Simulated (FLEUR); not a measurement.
**Energy of Sn₂Ir along an even scaling of the cell**

System: Sn₂Ir (3 atoms in the cell).
Method: Kohn-Sham DFT of a periodic cell, LDA, all-electron, no spin polarisation (FLEUR MaX-R8.1 (later development tree)).

The 5 runs differ only in the geometry, by an even scaling of the cell at fixed fractional positions. The structure derives from an entry of the Crystallography Open Database.

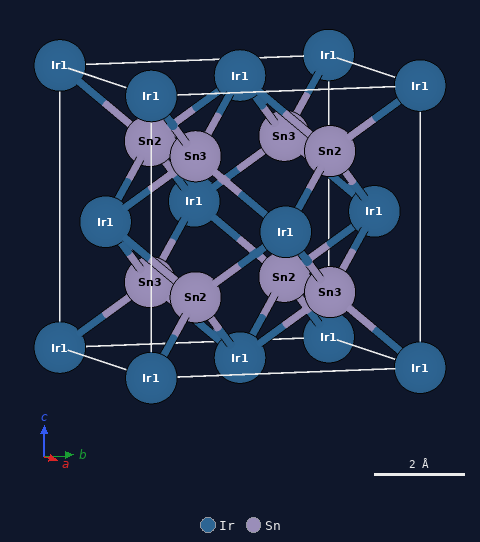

Figure 1. The structure of run 3 (ball-and-stick view of the cell 4 times as large as that of the calculation, set on its symmetry axes, seen slightly off an axis; atoms are numbered from 1 in the order of the input). An atom can appear more than once, as a periodic image.

**Input of run 3**
```
<?xml version="1.0" encoding="UTF-8" standalone="no"?>
<fleurInput fleurInputVersion="0.39">
   <comment>
      Sn2Ir                                                                                               
   </comment>
   <calculationSetup>
      <cutoffs Kmax="4.56" Gmax="14.1" GmaxXC="14.1" numbands="0"/>
      <scfLoop itmax="60" minDistance="0.00001" maxIterBroyd="15" imix="Anderson" alpha="0.05" precondParam="0.0" spinf="2.0" sdNocoIR="T"/>
      <coreElectrons ctail="T" frcor="F" kcrel="0" coretail_lmax="0"/>
      <xcFunctional name="vwn" relativisticCorrections="F"/>
      <magnetism jspins="1"/>
      <soc l_soc="F" theta="0.0" phi="0.0" spav="F"/>
      <expertModes spex="0" secvar="F"/>
      <geometryOptimization l_f="F" forcealpha="1.0" forcemix="BFGS" epsdisp="0.00001" epsforce="0.00001"/>
      <ldaU l_linMix="F" mixParam="0.05" spinf="1.0"/>
   </calculationSetup>
   <cell>
      <bzIntegration valenceElectrons="75.0" mode="hist" fermiSmearingEnergy="0.00183747">
         <kPointListSelection listName="default-1"/>
         <!-- k-points included here -->
         <xi:include xmlns:xi="http://www.w3.org/2001/XInclude" href="kpts.xml"> </xi:include>
      </bzIntegration>
      <!-- symmetry operations included here -->
      <xi:include xmlns:xi="http://www.w3.org/2001/XInclude" href="sym.xml"> </xi:include>
      <bulkLattice scale="1.0000000000">
         <bravaisMatrix>
            <row-1>    0.0000000000000000     5.9885420888573995     5.9885420888573995</row-1>
            <row-2>    5.9885420888573995     0.0000000000000000     5.9885420888573995</row-2>
            <row-3>    5.9885420888573995     5.9885420888573995     0.0000000000000000</row-3>
         </bravaisMatrix>
      </bulkLattice>
   </cell>
   <atomSpecies>
      <species name="Iridium (Ir)" element="Ir" atomicNumber="77">
         <mtSphere radius="2.51" gridPoints="857" logIncrement="0.016"/>
         <atomicCutoffs lmax="10" lnonsphr="10"/>
         <electronConfig flipSpins="F">
            <coreConfig>(1s1/2) (2s1/2) (2p1/2) (2p3/2) (3s1/2) (3p1/2) (3p3/2) (4s1/2) (3d3/2) (3d5/2) (4p1/2) (4p3/2) (4d3/2) (4d5/2)</coreConfig>
            <valenceConfig>(4f5/2) (4f7/2) (5s1/2) (5p1/2) (5p3/2) (6s1/2) (5d3/2) (5d5/2)</valenceConfig>
            <stateOccupation state="(5d3/2)" spinUp="1.400000" spinDown="1.400000"/>
            <stateOccupation state="(5d5/2)" spinUp="2.100000" spinDown="2.100000"/>
         </electronConfig>
         <energyParameters s="6" p="6" d="5" f="5"/>
         <lo type="SCLO" l="0" n="5" eDeriv="0"/>
         <lo type="SCLO" l="0" n="5" eDeriv="1"/>
         <lo type="SCLO" l="1" n="5" eDeriv="0"/>
         <lo type="SCLO" l="1" n="5" eDeriv="1"/>
         <lo type="SCLO" l="3" n="4" eDeriv="0"/>
         <lo type="SCLO" l="3" n="4" eDeriv="1"/>
         <lo type="SCLO" l="2" n="5" eDeriv="2"/>
      </species>
      <species name="Tin (Sn)" element="Sn" atomicNumber="50">
         <mtSphere radius="2.15" gridPoints="735" logIncrement="0.017"/>
         <atomicCutoffs lmax="9" lnonsphr="9"/>
         <electronConfig flipSpins="F">
            <coreConfig>(1s1/2) (2s1/2) (2p1/2) (2p3/2) (3s1/2) (3p1/2) (3p3/2) (3d3/2) (3d5/2)</coreConfig>
            <valenceConfig>(4s1/2) (4p1/2) (4p3/2) (5s1/2) (4d3/2) (4d5/2) (5p1/2) (5p3/2)</valenceConfig>
            <stateOccupation state="(5p1/2)" spinUp="0.333333" spinDown="0.333333"/>
            <stateOccupation state="(5p3/2)" spinUp="0.666667" spinDown="0.666667"/>
         </electronConfig>
         <energyParameters s="5" p="5" d="4" f="4"/>
         <lo type="SCLO" l="0" n="4" eDeriv="0"/>
         <lo type="SCLO" l="1" n="4" eDeriv="0"/>
         <lo type="SCLO" l="1" n="4" eDeriv="1"/>
         <lo type="SCLO" l="2" n="4" eDeriv="2"/>
         <lo type="SCLO" l="3" n="4" eDeriv="2"/>
      </species>
   </atomSpecies>
   <atomGroups>
      <atomGroup species="Iridium (Ir)">
         <relPos label="                   1">.0000000000 .0000000000 .0000000000</relPos>
         <force calculate="T" relaxXYZ="TTT"/>
      </atomGroup>
      <atomGroup species="Tin (Sn)">
         <relPos label="                   2">-1.000/4.000 -1.000/4.000 -1.000/4.000</relPos>
         <relPos label="                   3">1.000/4.000 1.000/4.000 1.000/4.000</relPos>
         <force calculate="T" relaxXYZ="TTT"/>
      </atomGroup>
   </atomGroups>
   <output dos="F" band="F" slice="F">
      <checks vchk="F" cdinf="F"/>
      <bandDOS minEnergy="-.5*Htr" maxEnergy="0.5*Htr" sigma="0.015" storeEVData="T"/>
      <vacuumDOS vacdos="F" integ="F" star="F" nstars="0" locx1="0.0" locy1="0.0" locx2="0.0" locy2="0.0" nstm="0" tworkf="0.0"/>
      <unfoldingBand unfoldBand="F" supercellX="1" supercellY="1" supercellZ="1"/>
      <plotting iplot="0" polar="F">
         <plot TwoD="T" vec1="  1.0  0.0  0.0" vec2="  0.0  1.0  0.0" vec3="  0.0  0.0  1.0" zero="  0.0  0.0  0.0" file="plot"/>
      </plotting>
      <chargeDensitySlicing numkpt="0" minEigenval="0.0" maxEigenval="0.0" nnne="0" pallst="F"/>
      <specialOutput eonly="F"/>
      <moessbauerParams electricFieldGradient="T" isomerShift="T" coreHyperfine="T" valenceHyperfine="T"/>
      <magneticCircularDichroism mcd="F" energyLo="-10.0" energyUp="0.0"/>
   </output>
  <!-- We include the file relax.xml here to enable relaxations (see documentation) -->
  <xi:include xmlns:xi="http://www.w3.org/2001/XInclude" href="relax.xml"> <xi:fallback/> </xi:include>
</fleurInput>
```

Command:
```bash
inpgen -f crystal.txt -profile fastHighL; fleur_MPI
```

Lattice vectors (Å) and fractional positions of run 3:
```
   0.000000    3.169000    3.169000
   3.169000    0.000000    3.169000
   3.169000    3.169000    0.000000
Ir  0.000000  0.000000  0.000000
Sn  0.750000  0.750000  0.750000
Sn  0.250000  0.250000  0.250000
```

Run 2 has the same physical settings and fractional positions; its lattice vectors (Å) are:
```
   0.000000    3.126170    3.126170
   3.126170    0.000000    3.126170
   3.126170    3.126170    0.000000
```

**Results, with one run withheld**

```csv
run,volume per atom (Å³),"free energy per atom, from the lowest run given (meV)"
1,19.944,13.17
2,20.368,?
3,21.217,0.00
4,22.065,24.47
5,22.490,44.57
```

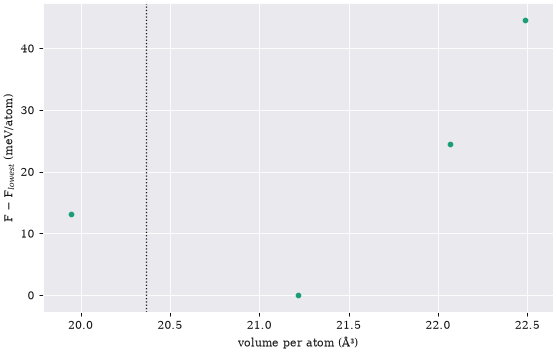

Figure 2. Free energy per atom of the runs given; the dotted line marks run 2.

Fit the runs given and predict run 2.

A quadratic polynomial in V^(−2/3) (the Birch–Murnaghan form), fitted to the 4 runs given, misses them by at most 0.11 meV per atom. With x = V^(−2/3) − 0.12977 Å⁻², it reads F = 3.1403 − 5114.8 x + 1.0846e+06 x² (meV per atom). At run 2 it gives 1.25 meV per atom, and the run itself gives 0.70. The fit has its minimum at 20.821 Å³ per atom, where V d²F/dV² gives 130 GPa: the bulk modulus at this level, since symmetry fixes the shape and the positions. The fit misses that run by 0.55 meV per atom.

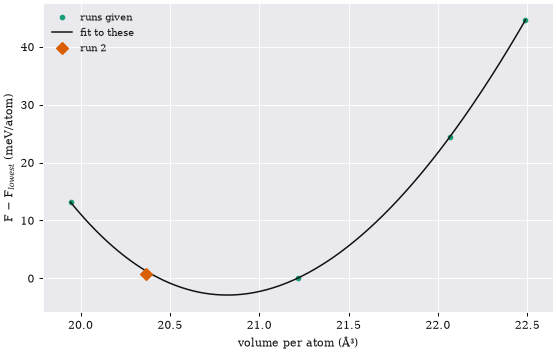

Figure 3. The fit and the withheld run.

**Output (run 2)**
```
Welcome to FLEUR        (www.flapw.de)
      MaX-Release 8.1          (www.max-centre.eu)

 ========== k-point set info ==========
 Selected k-point list: default-1
 k-point list type: mesh
 7 x 7 x 7
 Number of k points: 20

 ------------Calculation Setup---------------------------
 Number of MPI-tasks      :            1
 Number of PE/node        :            1
 Number of OMP-threads    :            1
 Most efficient MPI parallelization for:
           1           2           4           5          10          20
 Additional eigenvalue parallelization possible
 Number of basis functions:          818
 Approximate size of matrices (H+S) per k-point:         0.010 GB
 --------------------------------------------------------

 Iteration:     1   Distance:      11.66102942 me/bohr^3

 Iteration:     2   Distance:      10.38190661 me/bohr^3

 Iteration:     3   Distance:       7.45731864 me/bohr^3

 Iteration:     4   Distance:       4.07095548 me/bohr^3

 Iteration:     5   Distance:       3.32975181 me/bohr^3

 Iteration:     6   Distance:       0.48392447 me/bohr^3

 Iteration:     7   Distance:       0.50617831 me/bohr^3

 Iteration:     8   Distance:       0.07515561 me/bohr^3

 Iteration:     9   Distance:       0.05427540 me/bohr^3

 Iteration:    10   Distance:       0.00382804 me/bohr^3

 Iteration:    11   Distance:       0.00336136 me/bohr^3

 Iteration:    12   Distance:       0.00171245 me/bohr^3

 Iteration:    13   Distance:       0.00044900 me/bohr^3

 Iteration:    14   Distance:       0.00012415 me/bohr^3

 Iteration:    15   Distance:       0.00002986 me/bohr^3

 Iteration:    16   Distance:       0.00002681 me/bohr^3

 Iteration:    17   Distance:       0.00001954 me/bohr^3

 Iteration:    18   Distance:       0.00000727 me/bohr^3

 ********************************************************************
 Run finished successfully
 Stop message:
   all done
 ********************************************************************
```

Notes: Spin–orbit coupling is left out, which matters for Ir.

Time and hardware: 5 timed runs behind this (LDA equation of state; inputs of 3 atoms) took 2.3 to 3 min of wall time each (median 2.7 min), on one thread of Arm Neoverse N1. The hosts were shared with other jobs.
